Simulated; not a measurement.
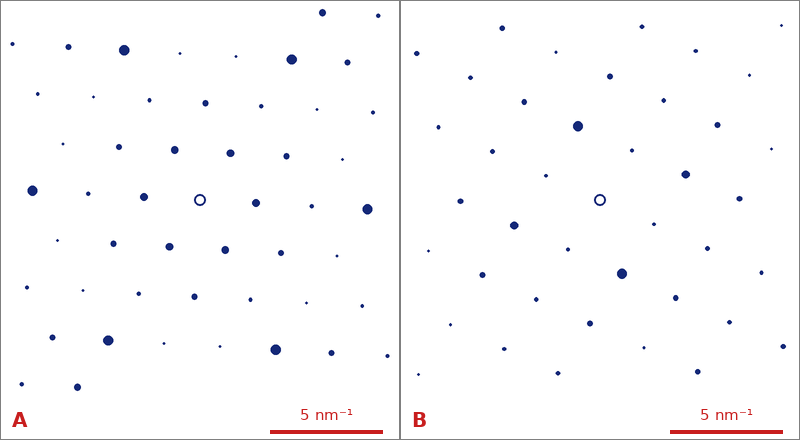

Kinematic electron diffraction patterns (300 kV, B = 0.5 Å², same scale, each along a low-index zone) of two structures of composition Li2CO3, each relaxed at zero pressure with DFT r2SCAN, scalar-relativistic, plane waves, PAW.

The structures (standard cells):
1. C2/c (No. 15), a = 8.311 Å, b = 4.972 Å, c = 6.131 Å, β = 114.13°, 24 atoms; started from a database entry (measured or computed)
2. P6_3/mcm (No. 193), a = 4.587 Å, c = 5.295 Å (hexagonal axes), 12 atoms; started from a database entry (measured or computed)

**Which pattern belongs to which structure, and along which zone?**

A is structure 2 along [001]: hexagonal net of 1 -1 0 at d = 3.97 Å and 1 0 0 at d = 3.97 Å, 60.0° apart. B is structure 1 along [101]: centred rectangular net of 1 1 -1 (weak) at d = 3.77 Å and -1 1 1 (weak) at d = 3.77 Å, 81.5° apart.

**Which structure lies lowest at this level of theory, and by how much?**

Structure 1 (C2/c, 9.63 Å³ an atom) is the lowest of these; structure 2 (P6_3/mcm, 8.04 Å³ an atom) lies about 47 meV an atom higher. These are static energies at 0 K; other structures, not shown, may lie lower still.

Cost: of two timed runs behind this (r2SCAN cell relaxation; inputs of 12 atoms), the shorter took 43 s of wall time and the longer 2.4 min, on one thread of Arm Neoverse V1. Launch command: `dft run input.yaml --threads 1 --pin off --max-ram 3072MiB --backend cpu --events-out ev --progress --plain --runs-dir out`. The hosts were shared with other jobs. The program was a development build.
